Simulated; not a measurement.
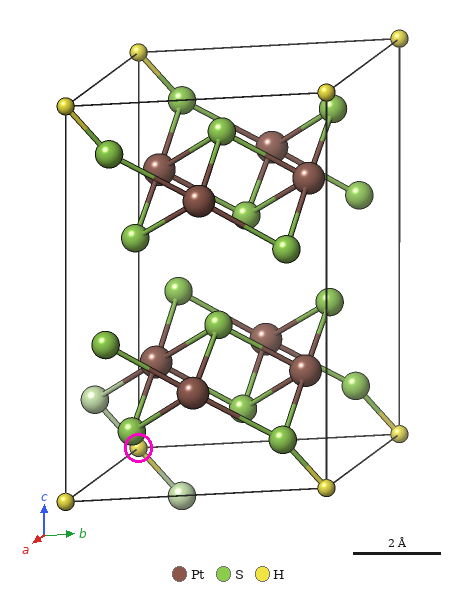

We look at a ball-and-stick model of the crystal slightly off an axis. The frame is the simulation cell; atoms at its boundary are shown with their periodic copies. The neighbours of the ringed atom that lie outside the box are added in fainter colours.

Pairs joined by sticks: H–S up to 1.66 Å, Pt–S up to 3.01 Å (cut-off distances).

The composition is HPt₆S₁₂.

> What extended units do the bonds make?

The contacts within bonding distance build HPt6S12 layers parallel to (001).

> What sits at the ringed site, and what is around it?

It is the only hydrogen atom in the cell, bonded to two S in a linear arrangement at about 1.6 Å.

Starting structure: a structure as deposited in the Crystallography Open Database, repeated into a supercell with a point defect put in. Later steps of the study changed the cell or its atoms. A calculation with the program used it as input.

Run time: the PBE+D3(BJ) path search behind this (19 atoms in its input) took 18 min on 4 threads of Arm Neoverse V1, with a peak memory of 3.7 GiB. The host was shared, so the time is rough. The program was a development build.
